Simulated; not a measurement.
Input file:

```
crystal:
  lattice:
    - [2.9582755889, 0.0, 0.0]
    - [-1.4791377945, 6.0760123365, 0.0]
    - [0.0, 0.0, 27.3243150373]
  atoms:
    - { symbol: Nb, position: [0.162039063, 0.324078126, 0.3110782462] }
    - { symbol: "N", position: [0.7944468756, 0.5888937512, 0.3181630979] }
    - { symbol: Nb, position: [0.4268546882, 0.8537093764, 0.3252479497] }
    - { symbol: "N", position: [0.5888937512, 0.1777875025, 0.3606722086] }
    - { symbol: Nb, position: [0.7509328142, 0.5018656285, 0.3960964675] }
    - { symbol: "N", position: [0.3833406268, 0.7666812537, 0.4031813192] }
    - { symbol: Nb, position: [0.0157484394, 0.0314968789, 0.410266171] }
    - { symbol: "N", position: [0.1777875025, 0.355575005, 0.4456904298] }
    - { symbol: Nb, position: [0.3420811239, 0.6843760839, 0.4818552617] }
    - { symbol: "N", position: [0.9728454341, 0.9456804082, 0.4891012481] }
    - { symbol: Nb, position: [0.603240257, 0.2066149777, 0.4951017592] }
    - { symbol: "N", position: [0.7677487303, 0.5355725789, 0.5289930302] }
    - { symbol: Nb, position: [0.9290688816, 0.8580119375, 0.5696624195] }
    - { symbol: "N", position: [0.5669408564, 0.1347334818, 0.575369512] }
    - { symbol: Nb, position: [0.1966993579, 0.3941715926, 0.57654287] }
    - { symbol: "N", position: [0.3477592012, 0.6953657251, 0.6070587457] }
    - { symbol: C, position: [0.1101936903, 0.2212128521, 0.6560993162] }
basis:
  ecutwfc: 420
kpoints:
  mp_grid: { grid: [10, 5, 1] }
hamiltonian:
  xc: pbesol
scf:
  occupations: { method: gaussian, width: 0.1 }
output:
  forces: true
  eigenvalues: true
  write_density: true
  write_potential: true
  elf: true
  volumetric_format: npy
relax:
  adjacent_minimum: "off"
  f_tol: 0.03
  max_steps: 70
  constraints: [{ sites: [0, 1, 2, 3, 4, 5, 6, 7] }]
efield:
  axis: 3
  dipole_correction: true
  ramp_width: 0.04
```

Run with:

```sh
dft run input.yaml --threads 4 --pin off --max-ram 10240MiB --backend cpu --events-out ev --progress --plain --runs-dir out
```

The fields are those of the run's last geometry, not of the input's.

Relaxed with some atoms held in place (force components of up to 2.0 eV/Å remain on those).

Computed with DFT PBEsol, scalar-relativistic, plane waves, PAW.

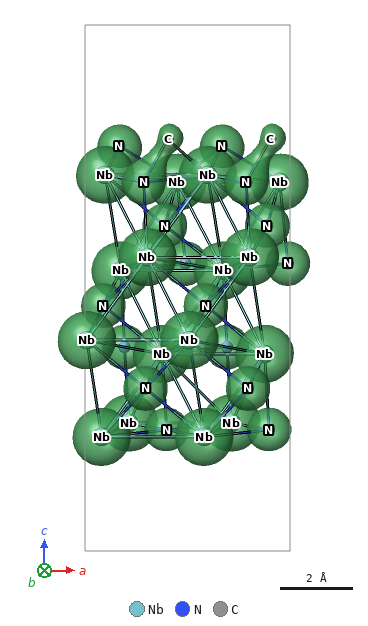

Nb$_{8}$CN$_{8}$ (slab). Isosurface of the valence charge density (pseudo) at 1.5 e/Å³ (green), seen along the b axis. Sticks mark near contacts.

> Which contacts does the surface bridge?

At this value the density breaks into separate islands; it holds about 50 % of the electrons treated as valence (semicore included). It bridges the sampled C–N (1.39 Å) contacts, where the density stays above the isovalue. It is pinched off along the sampled Nb–N (1.97 Å), Nb–C (2.05 Å) and Nb–Nb (2.96 Å) contacts. On the grid the lowest density along these lines, outside the cores, is 2 e/Å³ (C–N, 1.39 Å), 0.99 e/Å³ (Nb–N, 1.97 Å), 0.87 e/Å³ (Nb–C, 2.05 Å) and 0.27 e/Å³ (Nb–Nb, 2.96 Å).

> Does the calculation make it a metal, or give it a gap?

It has no gap at the Fermi level at this level of theory.

Time and hardware: the PBEsol relaxation behind this (17 atoms in its input) took 16 min of wall time on 4 threads of Arm Neoverse V2, with a peak memory of 1.8 GiB. The host was shared with other jobs. The program was a development build.
